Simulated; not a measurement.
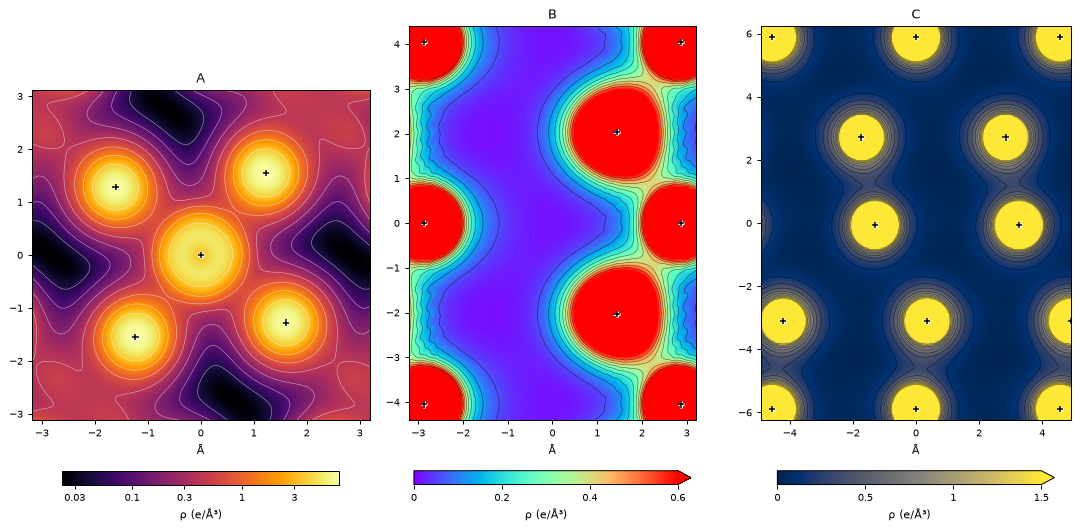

The valence charge density (pseudo) of 3 systems, each on a plane through atoms (crosses mark nuclei in the plane).

These are results of an electronic-structure code, DFT PBE, scalar-relativistic, plane waves, PAW, not measurements.

System 1: Sn15Se16 (cell charge −3, with a compensating background) (cell with a defect), the (010) plane of the calculation cell. The program warned that a starting moment wasn't kept; spin-polarised.

System 2: ZnSe, the (110) plane of the conventional cell. Space group F-43m; a cell that goes back to a database of computed crystals (as listed there, or changed since), not necessarily the ambient phase.

```xyz
8
Lattice="5.7318 0.0000 0.0000 0.0000 0.0000 -5.7318 0.0000 5.7318 0.0000" Properties=species:S:1:pos:R:3 pbc="T T T"
Zn    2.8659    0.0000   -2.8659
Zn    0.0000    2.8659   -2.8659
Zn    0.0000    0.0000    0.0000
Zn    2.8659    2.8659    0.0000
Se    4.2988    1.4329   -4.2988
Se    1.4329    4.2988   -4.2988
Se    1.4329    1.4329   -1.4329
Se    4.2988    4.2988   -1.4329
```

System 3: WO2, the (111) plane of the conventional cell. Space group P4₂/mnm.

```
CELL_PARAMETERS angstrom
4.99667 0.00000 0.00000
0.00000 4.99667 0.00000
0.00000 0.00000 2.70000
ATOMIC_POSITIONS crystal
W 0.00000 0.00000 0.00000
W 0.50000 0.50000 0.50000
O 0.28045 0.28045 0.00000
O 0.21955 0.78045 0.50000
O 0.71955 0.71955 0.00000
O 0.78045 0.21955 0.50000
```

Match each panel to its system.

Panel A is system 3, WO2: the plane holds W and O. W–O (1.98 Å): ρ is about 0.88 e/Å³ halfway. Panel B is system 2, ZnSe: the plane holds Zn and Se. Zn–Se (2.48 Å): the density is about 0.44 e/Å³ at the midpoint. Panel C is system 1, Sn15Se16: the plane holds Sn and Se. Sn–Se (2.81 Å): ρ at the midpoint is about 0.33 e/Å³.

Wall times: PBE cell relaxation (2 runs, 2 to 6 atoms), 6.2 to 89 s each on 1 to 4 threads; PBE relaxation (31 atoms), 2.2 min on 4 threads. They ran on various Arm Neoverse and Intel Xeon processors. Launch command of the longest: `dft run input.yaml --threads 4 --pin off --max-ram 10240MiB --backend cpu --events-out ev --progress --plain --runs-dir out`. Each time covers all that its run computed. The hosts were shared with other jobs. The program was a development build.
